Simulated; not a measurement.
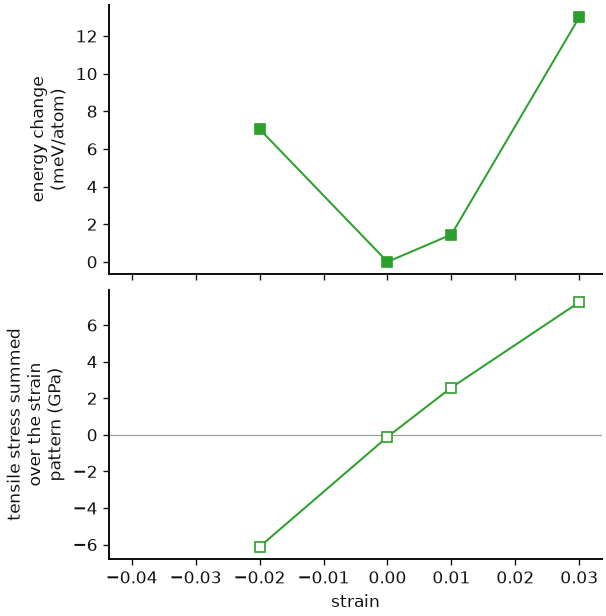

Plotted: energy change and tensile stress summed over the strain pattern against strain for Ta, space group P6_3/mmc (No. 194).

Starting cell:
```xyz
2
Lattice="2.8880 0.0000 0.0000 -1.4440 2.5011 0.0000 0.0000 0.0000 5.1181" Properties=species:S:1:pos:R:3 pbc="T T T"
Ta    1.4440    0.8337    3.8386
Ta    0.0000    1.6674    1.2795
```

Computed with an electronic-structure code: homogeneous strain of a crystal along one Voigt pattern with engineering shear, fractional coordinates fixed, by plane-wave density functional theory with PAW datasets, free energies less that of the undisturbed cell; scalar-relativistic. Level: r2SCAN, no spin polarisation.

- wave cutoff: 500 eV
- k mesh: 24×24×12
- occupations: Gaussian
- smearing width: 0.15 eV
- k shift: (0, 0, 0) (mesh steps)
- start: relaxed
- strain pattern: (0, 1, 0, 0, 0, 0) (xx yy zz yz xz xy with engineering shear)

The point at strain −0.04 is left out of the plot. What does the calculation give there?

```tsv
strain	energy change (meV/atom)	tensile stress summed over the strain pattern (GPa)
-0.04	28.59	-12.5
```

Run times: 5 of the runs behind this (r2SCAN single point; inputs of 2 atoms) took 45 s to 1.8 min of wall time each (median 1.7 min), on one thread of Intel Xeon at 2.5 GHz (Skylake/Cascade Lake). The hosts were shared, and the program was a development build.
